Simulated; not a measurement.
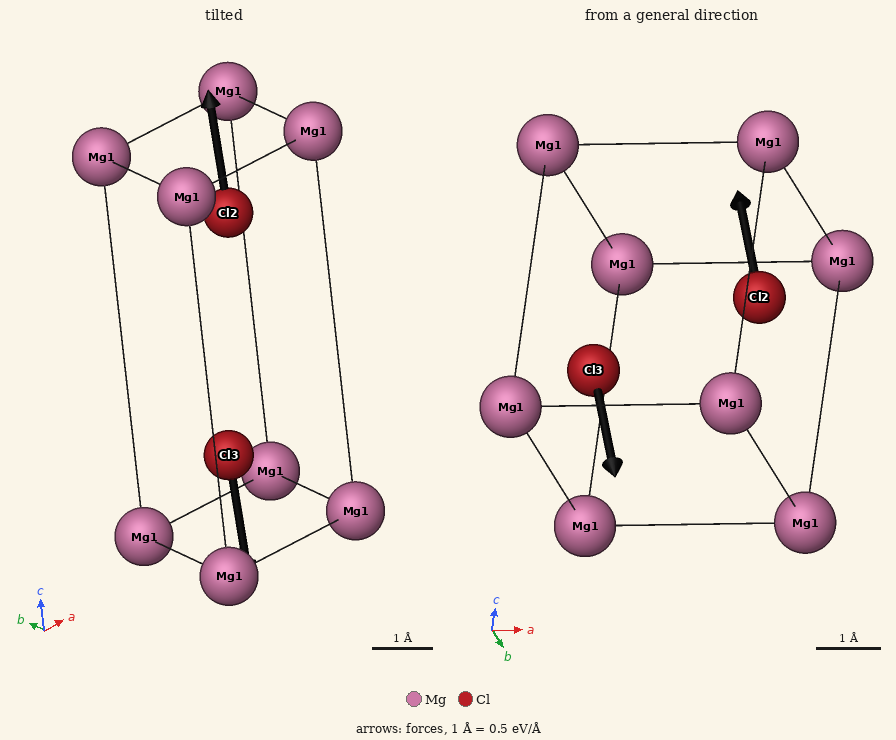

View slightly off an axis and from a general direction, drawn as a spheres-only model. The lines enclose the cell (the run's own, in a reduced setting); boundary atoms appear with their images. The arrows are the computed forces on the atoms.

System: MgCl2. Electronic-structure method: DFT PBEsol, scalar-relativistic, plane waves, PAW. Parameters: cutoff 420 eV, k-points about 0.23 Å⁻¹ apart, Gaussian smearing of 0.05 eV, no spin polarisation.

### Do the forces show a relaxed structure?

No. The atoms still feel forces of up to about 0.88 eV/Å, far above a usual threshold of 0.01 to 0.03 eV/Å.

### On which atom is the force largest?

Cl2 and Cl3, about 0.88 eV/Å.

The model was built from a structure as deposited in the Crystallography Open Database. The cell was then strained or its atoms displaced on purpose. A calculation with the program used it as input.

Run time: the PBEsol single point behind this (3 atoms in its input) took 4.5 s on one thread (processor not recorded). Launch command: `dft run input.yaml --threads 1 --pin off --max-ram 1228MiB --backend cpu --events-out ev --progress --plain --runs-dir out`. The program was a development build.
